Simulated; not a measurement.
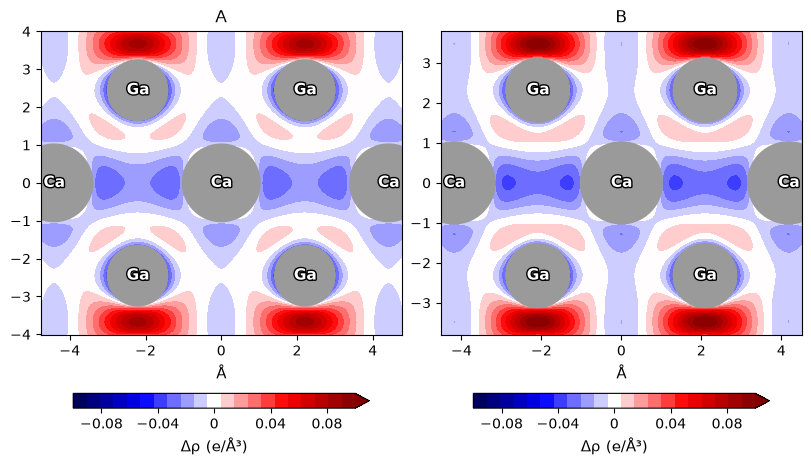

CaGa2: deformation density on the (110) plane of the conventional cell at two volumes, with the same fractional coordinates and one colour scale. Grey discs cover the cores.

Space group P6/mmm. The cell comes from a database of computed structures, not from a measurement.

Theory: DFT PBE, scalar-relativistic, plane waves, PAW.

Which panel is the larger cell, by how much, and what changes?

Answer. A is the larger cell: B has 85 % of the volume of A.
- From A to B, Ga–Ga goes from 2.45 to 2.32 Å, and Δρ at its midpoint from +0.09 to +0.1 e/Å³.
- From A to B, Ca–Ga goes from 3.30 to 3.12 Å, and Δρ at its midpoint stays at about zero.
- The pressure is 1 GPa in A and 14 GPa in B.
- The rearranged charge is 0.19 e an atom in A and 0.18 e in B.

Run times: 6.6 s (base cell) and 6.9 s (scaled cell), on 2 threads of Intel(R) Xeon(R) 6975P-C (Granite Rapids), with other jobs on the host.
